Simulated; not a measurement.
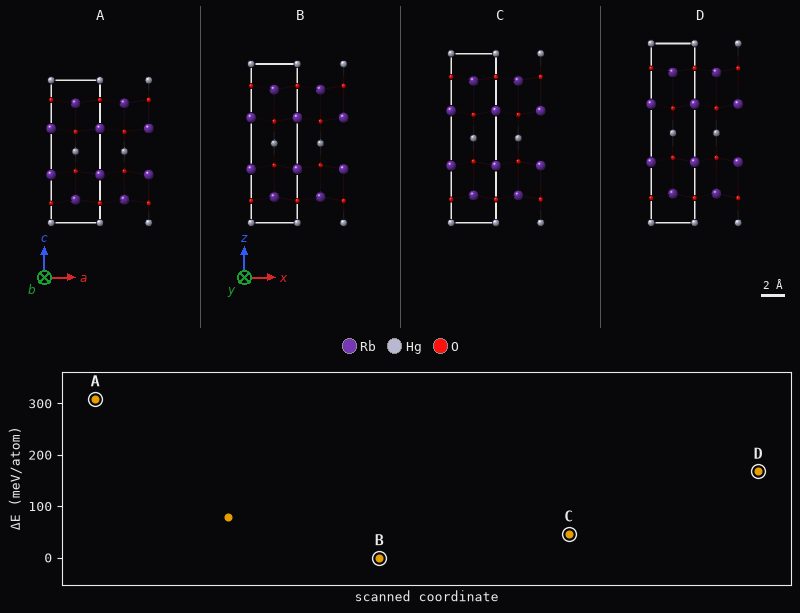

Frames of a one-coordinate scan of a crystal of Rb2HgO2 (I4/mmm). x, y and z are the Cartesian axes of the input. A ball-and-stick model of the conventional cell (2 times the calculation's cell), repeated 2 × 2 × 1 with one cell outlined, seen along the b axis. Lengths and directions refer to the drawn axes.

The calculation used DFT PBE, scalar-relativistic, plane waves, PAW. Settings: plane-wave cutoff 420 eV; k-point mesh 10 × 10 × 10; occupations gaussian; smearing width 0.05 eV; no spin polarisation. Energies (free energies at the smearing named) are counted from the cell as listed in its source, which wasn't relaxed.

**What is being scanned?**

The ratio of the cell's length along z to its lengths across, counted as 1 for the reference, is changed at fixed volume (a c/a path), with the atoms kept at their fractional coordinates. In the frames the relative ratio is 0.85 (A), 1.00 (B), 1.10 (C), 1.20 (D). Of the computed points the lowest is at the relative ratio 1.00, 0 meV/atom. The end points stand at 309 meV/atom (0.85) and 168 meV/atom (1.20). The unrelaxed reference is under a pressure of 2.2 GPa. The distortion keeps the space group I4/mmm. At the relative ratio 1.20 the cell of the drawing goes a 4.130 → 3.886 Å, b 4.130 → 3.886 Å, c 14.190 → 16.024 Å.

Timing: 5 of the runs behind this (PBE single point; inputs of 5 atoms) took 34 to 37 s of wall time each (median 35 s), on one thread (processor not recorded). The program was a development build.
